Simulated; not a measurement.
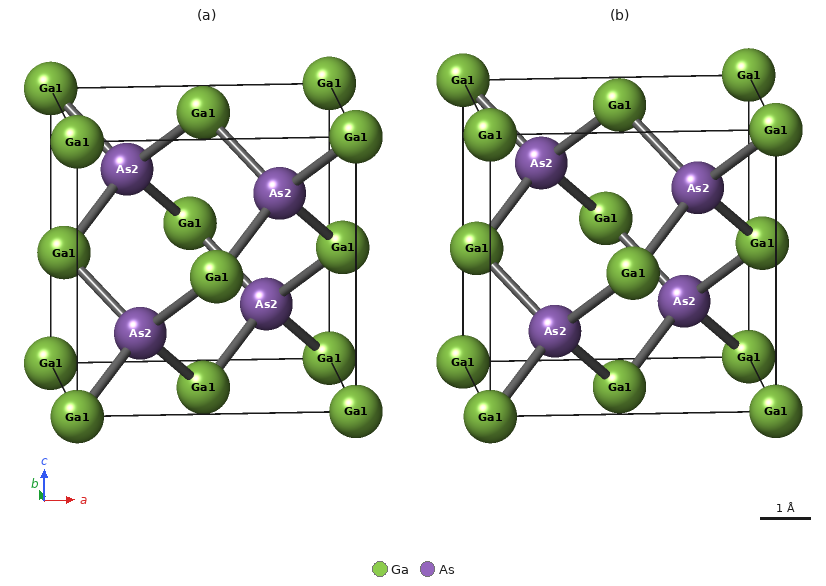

Left: a symmetric starting cell of GaAs (made from another compound by putting As in place of P). Right: the same structure after one change, at the same scale. The picture is a ball-and-stick view of the conventional cell (4 times the calculation's cell), seen from a free direction. Lengths and directions refer to the drawn axes.

These are results of DFT PBE, scalar-relativistic, plane waves, PAW, not measurements. (plane-wave cutoff 420 eV; k-point mesh 10 × 10 × 10; occupations gaussian; smearing width 0.01 eV; no spin polarisation)

Q: Which change leads from the left to the right?

A: All lengths are scaled by +2.5 % (volume +7.7 %), the atoms keeping their fractional coordinates. No relaxation follows. The starting cell wasn't computed here and needn't be at equilibrium, so the pressure needn't be due to the change alone.

Q: What does the change do?

A: The pressure is −0.6 GPa (not all of it need come from the change, since the unchanged cell can be under pressure at this level too). All forces vanish by symmetry. Near-neighbour distances before and after: As–Ga 2.434 → 2.496 Å. The space group stays F-43m (No. 216).

Timing: the PBE single point behind this (2 atoms in its input) took 10 s (wall time) on one thread (processor not recorded). Command: `dft run input.yaml --threads 1 --pin off --max-ram 1331MiB --backend cpu --events-out ev --progress --plain --runs-dir out`. The program was a development build.
